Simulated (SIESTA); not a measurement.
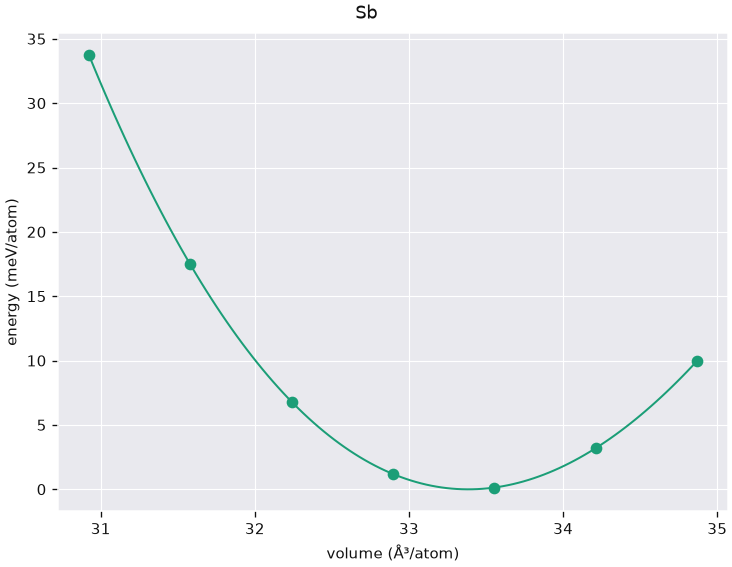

The plot gives the computed energy against volume for Sb, space group I4/mcm (No. 140).

Structure:
```
CELL_PARAMETERS angstrom
-4.03001 4.03001 2.02549
4.03001 -4.03001 2.02549
4.03001 4.03001 -2.02549
ATOMIC_POSITIONS crystal
Sb 0.65126 0.15126 0.80253
Sb 0.15126 0.34874 0.50000
Sb 0.34874 0.84874 0.19747
Sb 0.84874 0.65126 0.50000
```

How it was computed, with SIESTA 5.4.2: DFT in numerical atomic orbitals with pseudopotentials, no spin polarisation; energies at scaled volumes of the given cell, shape and fractions fixed, counted from the fit's minimum, third-order Birch-Murnaghan fit. Level: PBEsol.

k mesh 7×7×7; occupations Fermi–Dirac; smearing width 0.05 eV; potentials PseudoDojo 0.4 standard, converted to PSML, two zetas on semicore shells; program settings basis DZP, mesh cutoff 500 Ry.

From this curve and the settings, what does the calculation give for the pressure at the same points?

The pressure falls from 4.71 GPa at volume 30.92 Å³/atom to −2.06 GPa at 34.87 Å³/atom, and changes sign near 33.39 Å³/atom.

```csv
volume (Å³/atom),pressure (GPa)
30.92,4.71
31.58,3.25
32.24,1.98
32.90,0.80
33.55,-0.27
34.21,-1.21
34.87,-2.06
```

Limits of the calculation: mulliken charges mean little with such far-reaching orbitals; the atomic fractions, and in a volume scan the shape, are frozen while scaling, which makes layered, chain and framework solids too stiff.

Time and hardware: the PBEsol equation of state behind this (4 atoms in its input) needed 8.9 min on one thread of Arm Neoverse V2. The host was shared with other jobs, which can slow a run.
